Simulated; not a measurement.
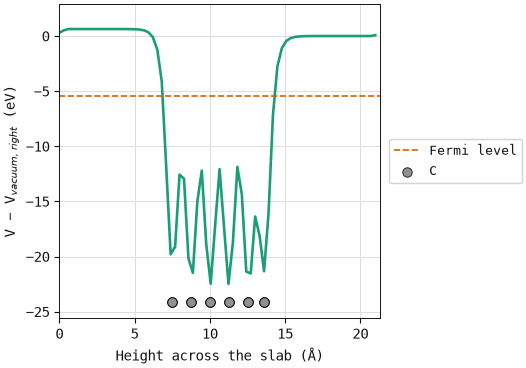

Write a caption with the findings.

Plane-averaged electrostatic potential energy of an electron across the slab; circles at the bottom mark the heights of the atoms (positions after relaxation). System: a (110) slab cut from C (Fd-3m), 24 atoms in the cell, upper atoms moved at random (sigma 0.25 A), then relaxed. DFT PBEsol, scalar-relativistic, plane waves, PAW, no spin polarisation, 11×4×1 k mesh, 420 eV cutoff, Gaussian smearing of 0.05 eV.

The work function is 5.48 eV at the right face and 6.11 eV at the left. The vacuum level is 0.63 eV higher at the left than at the right, so the slab carries a dipole along its normal; the ramp in the vacuum, at or near the edge of the plot, is the dipole correction that keeps each side flat. Atoms held fixed in the relaxation can make the faces differ, or add to their difference. The outermost atoms are 6.1 Å apart, which leaves 15.2 Å of vacuum in a cell 21.3 Å high.

The PBEsol relaxation behind this (24 atoms in its input) took 3.5 min of wall time on 4 threads of Intel Xeon Platinum 8259CL (Skylake/Cascade Lake), with a peak memory of 1.2 GiB. The host was shared, and the program was a development build.
